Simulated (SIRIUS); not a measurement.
## A series of single points on Sn

System: Sn (Fd-3m, 2 atoms in the cell).
Method: Kohn-Sham DFT of a periodic cell, PBEsol, dojo-sr-pbesol-0.4.1-standard, no spin polarisation (SIRIUS 7.10.0).

The 7 runs differ only in the geometry, by an even scaling of the cell at fixed fractional positions. The structure derives from an entry of the Crystallography Open Database.

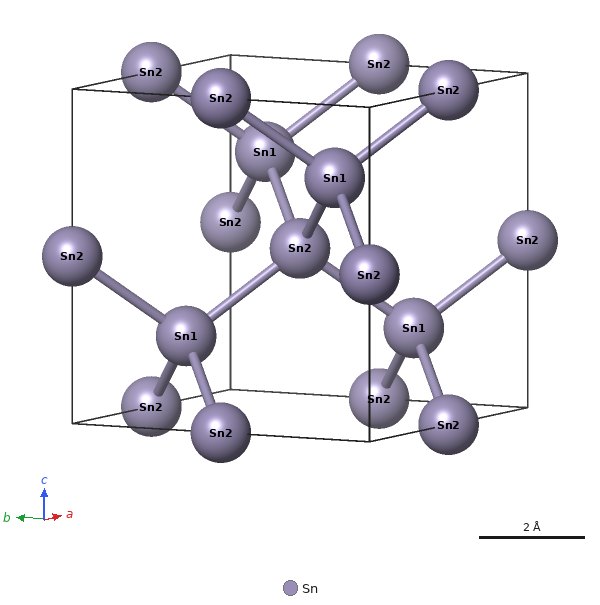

Figure 1. The structure of run 4 (ball-and-stick view of the cell 4 times as large as that of the calculation, set on its symmetry axes, seen at an oblique angle; atoms are numbered from 1 in the order of the input).

## Input of run 4
```
{
  "control": {
    "processing_unit": "cpu",
    "verbosity": 2,
    "num_bands_to_print": 22,
    "print_forces": true,
    "print_stress": true
  },
  "parameters": {
    "electronic_structure_method": "pseudopotential",
    "xc_functionals": ["XC_GGA_X_PBE_SOL", "XC_GGA_C_PBE_SOL"],
    "gk_cutoff": 8.5,
    "pw_cutoff": 17.0,
    "ngridk": [7, 7, 7],
    "shiftk": [0, 0, 0],
    "smearing": "fermi_dirac",
    "smearing_width": 0.0018374661,
    "num_bands": 22,
    "num_mag_dims": 0,
    "num_dft_iter": 100,
    "energy_tol": 1e-08,
    "density_tol": 1e-06
  },
  "iterative_solver": {
    "type": "davidson",
    "min_tolerance": 1e-09,
    "tolerance_scale": [0.1, 0.25]
  },
  "mixer": {
    "type": "anderson",
    "beta": 0.7,
    "max_history": 8
  },
  "settings": {
    "tol_ne": 1e-10,
    "pseudo_grid_cutoff": 6.5
  },
  "unit_cell": {
    "lattice_vectors": [
      [0.0, 6.110132359031, 6.110132359031],
      [6.110132359031, 0.0, 6.110132359031],
      [6.110132359031, 6.110132359031, 0.0]
    ],
    "atom_coordinate_units": "lattice",
    "atom_types": ["Sn"],
    "atom_files": {
      "Sn": "Sn.json"
    },
    "atoms": {
      "Sn": [
        [0.75, 0.75, 0.75],
        [0.5, 0.5, 0.5]
      ]
    }
  }
}
```

Command:
```bash
upf_to_json Sn.upf
OMP_NUM_THREADS=1 sirius.scf --input=sirius.json --output=out.json --task=0
```

Run 6 differs from it as follows:
```diff
-      [0.0, 6.110132359031, 6.110132359031],
-      [6.110132359031, 0.0, 6.110132359031],
-      [6.110132359031, 6.110132359031, 0.0]
+      [0.0, 6.190538058149, 6.190538058149],
+      [6.190538058149, 0.0, 6.190538058149],
+      [6.190538058149, 6.190538058149, 0.0]
```

## Results, with one run withheld

```tsv
run	volume per atom (Å³)	free energy per atom, from the lowest run given (meV)	pressure (GPa)
1	31.775	47.46	5.21
2	32.451	28.25	3.89
3	33.127	14.30	2.71
4	33.803	5.05	1.66
5	34.479	0.00	0.73
6	35.155	?	?
7	35.831	0.63	−0.84
```

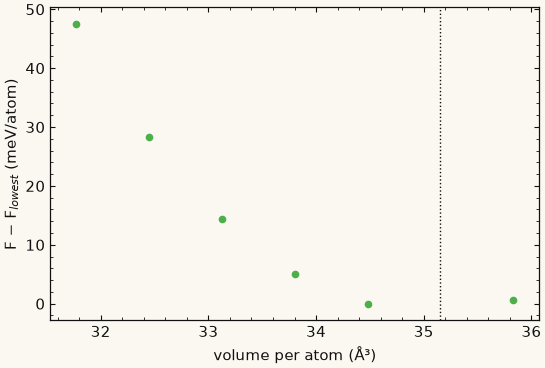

Figure 2. Free energy per atom of the runs given; the dotted line marks run 6.

What should run 6 give?

A cubic polynomial in V^(−2/3) (the Birch–Murnaghan form), fitted to the 6 runs given, misses them by at most 0.01 meV per atom. With x = V^(−2/3) − 0.09616 Å⁻², it reads F = 8.1849 + 6781.4 x + 1.221e+06 x² + 6.2353e+06 x³ (meV per atom). At run 6 it gives −1.35 meV per atom, and the run itself gives −1.34. The slope of the fit gives a pressure −dF/dV of −0.09 GPa there, and the run prints −0.10 GPa. The fit has its minimum at 35.078 Å³ per atom, where V d²F/dV² gives 41.3 GPa: the bulk modulus at this level, since symmetry fixes the shape and the positions.

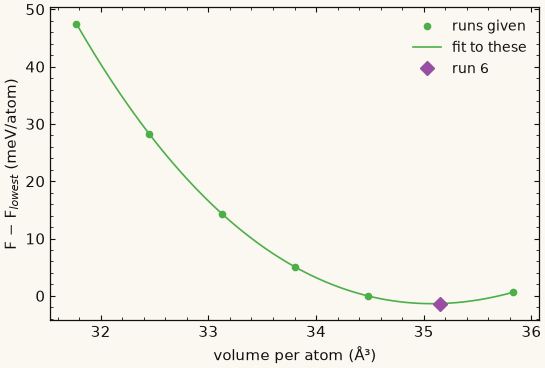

Figure 3. The fit and the withheld run.

## Some lines of the output (run 6)
```
[...]
[find] Efermi                         :       0.27385517
[find] Total energy                   :    -157.25847319 (Ha),    -314.51694637 (Ry)
[find] Free energy (E-TS)             :    -157.25858089 (Ha),    -314.51716178 (Ry)
[find] Efermi                         :       0.27387244
[find] Total energy                   :    -157.25847330 (Ha),    -314.51694660 (Ry)
[find] Free energy (E-TS)             :    -157.25858098 (Ha),    -314.51716197 (Ry)
[find] Efermi                         :       0.27387410
[find] Total energy                   :    -157.25847333 (Ha),    -314.51694666 (Ry)
[find] Free energy (E-TS)             :    -157.25858100 (Ha),    -314.51716200 (Ry)
[find] Efermi                         :       0.27387513
[find] Total energy                   :    -157.25847333 (Ha),    -314.51694667 (Ry)
[find] Free energy (E-TS)             :    -157.25858101 (Ha),    -314.51716201 (Ry)
[find] Efermi                         :       0.27387627
[find] Efermi                         :       0.27387628
```

Cost: 7 timed runs behind this (PBEsol single point; inputs of 2 atoms) took 30 to 45 s of wall time each (median 39 s), on one thread of Arm Neoverse V2. The hosts were shared with other jobs.
